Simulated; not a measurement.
InSe

Input file:

```
crystal:
  lattice:
    - [4.0473293151, 0.0, 0.0]
    - [-2.0236646576, 3.5050900044, 0.0]
    - [0.0, 0.0, 18.05206491]
  atoms:
    - { symbol: In, position: [0.3333333333, 0.6666666667, 0.07739049] }
    - { symbol: In, position: [0.3333333333, 0.6666666667, 0.92260951] }
    - { symbol: In, position: [0.0, 0.0, 0.42260632] }
    - { symbol: In, position: [0.0, 0.0, 0.57739368] }
    - { symbol: Se, position: [0.3333333333, 0.6666666667, 0.35298428] }
    - { symbol: Se, position: [0.3333333333, 0.6666666667, 0.64701572] }
    - { symbol: Se, position: [0.6666666667, 0.3333333333, 0.14699993] }
    - { symbol: Se, position: [0.6666666667, 0.3333333333, 0.85300007] }
hamiltonian:
  xc: pbe
  pseudopotentials: { kind: paw }
kpoints:
  mp_grid: { grid: [6, 6, 2] }
scf:
  occupations: { method: fermi_dirac, width: 0.05 }
output:
  forces: true
  stress: true
  eigenvalues: true
  write_density: true
  write_potential: true
  elf: true
  volumetric_format: npy
relax:
  f_tol: 0.01
  max_steps: 40
  cell: { stress_tol: 0.05, p_target: 2.0 }
```

Command:

```sh
dft run input.yaml --threads 4 --pin off --max-ram 11264MiB --backend cpu --events-out ev --progress --plain --runs-dir out
```

Below, planes, directions and counts refer to the conventional cell (a = 4.03 Å, b = 4.03 Å, c = 16.62 Å, α = 90.00°, β = 90.00°, γ = 120.00°).

The fields are those of the run's last geometry, not of the input's.

Space group P-6m2; a structure from a database of computed crystals, not necessarily the ambient phase.

The calculation used Kohn-Sham DFT of a periodic cell, PBE, built-in PAW.

**Predict the valence pseudo-density and electron localisation function between the atoms.**

In–In (2.79 Å): the density is about 0.34 e/Å³ at the midpoint; the ELF reaches about 0.55 near the midpoint.

**Does the calculation make it a metal, or give it a gap?**

It is gapped, with a Kohn–Sham gap of 0.32 eV on the k-point mesh (the band edges may lie off the mesh, which would make the gap smaller).

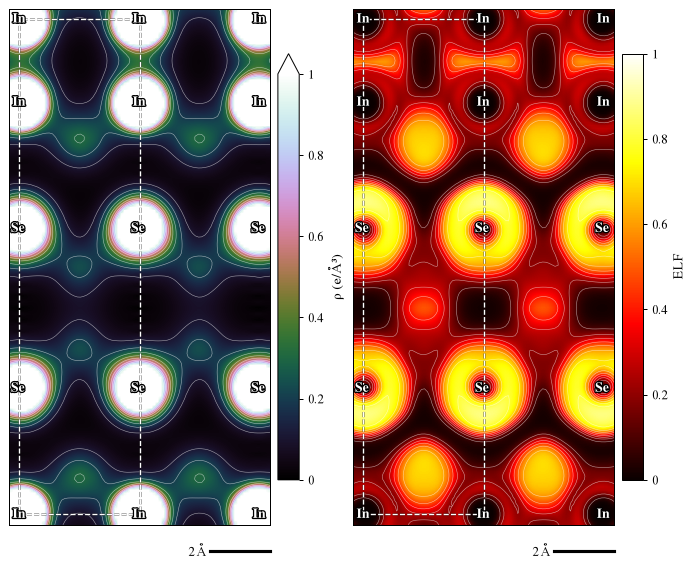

Computed valence pseudo-density and electron localisation function on the (100) plane of the conventional cell, in this order. 

In a PAW calculation such maps are meaningful between the atoms, not at the nuclei.

Timing: a run of the PBE cell relaxation behind this (8 atoms in its input) took 38 s of wall time on 4 threads of Arm Neoverse V2, with a peak memory of 0.81 GiB. The host was shared, so the time is rough. The program was a development build.
